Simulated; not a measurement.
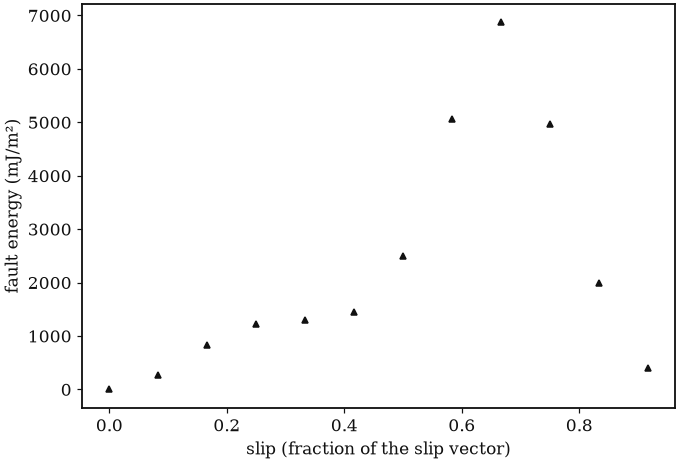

The figure shows the fault energy against slip for CaF₂, space group Fm-3m (No. 225).

Structure:
```
CELL_PARAMETERS angstrom
2.73125 -2.73125 0.00000
2.73125 0.00000 -2.73125
5.46250 5.46250 5.46250
ATOMIC_POSITIONS crystal
Ca 0.66667 0.66667 0.16668
Ca 0.00000 0.00000 0.83335
Ca 0.33333 0.33333 0.50002
F 0.66667 0.66667 0.41668
F 0.00000 0.00000 0.08335
F 0.33333 0.33333 0.75002
F 0.66667 0.66667 0.91668
F 0.00000 0.00000 0.58335
F 0.33333 0.33333 0.25002
```

Calculation: rigid slide of a crystal across a plane by tilting cell vector c, one fault a cell, unrelaxed, by plane-wave density functional theory with PAW datasets, free energies less that of the undisturbed cell; scalar-relativistic. Level: PBE, no spin polarisation.

| setting | value |
| --- | --- |
| wave cutoff | 420 eV |
| k mesh | 7×7×3 |
| occupations | Gaussian |
| smearing width | 0.05 eV |
| k shift | (0, 0, 0) (mesh steps) |
| start | as given |
| height of the cut | 0 (fraction of cell vector c) |
| slip vector | (1, 1) (multiples of cell vectors a and b) |

From this curve and the settings, what does the calculation give for the shear traction and gap on the k mesh at the same points?

The shear traction goes from 0 GPa at slip 0.0000 to −16 GPa at 0.9167, not monotonically, with a high of 52 GPa at 0.5833 and a low of −57 GPa at 0.7500. The gap on the k mesh stays open and runs from 7.329 eV at slip 0.0000 to 6.807 eV at 0.9167, with its least value, 1.935 eV, at 0.6667.

```
slip (fraction of the slip vector)  shear traction (GPa)  gap on the k mesh (eV)
                            0.0000                     0                   7.329
                            0.0833                     9                   7.093
                            0.1667                    10                   6.664
                            0.2500                     4                   6.528
                            0.3333                     0                   6.642
                            0.4167                     8                   6.180
                            0.5000                    33                   4.905
                            0.5833                    52                   3.007
                            0.6667                     0                   1.935
                            0.7500                   -57                   3.089
                            0.8333                   -43                   5.279
                            0.9167                   -16                   6.807
```

Caveats: odd k mesh can miss points on the zone edge; reference crystal is not relaxed.

Cost: 12 of the runs behind this (PBE single point; inputs of 9 atoms) needed 1.2 to 2.7 s of wall time each (median 2 s), on 2 threads of AMD EPYC 9R45 (Zen 5). Launch command: `dft run input.yaml --threads 2 --pin off --max-ram 5120MiB --backend cpu --events-out ev --progress --plain --runs-dir out`. The hosts were shared with other jobs. The program was a development build.
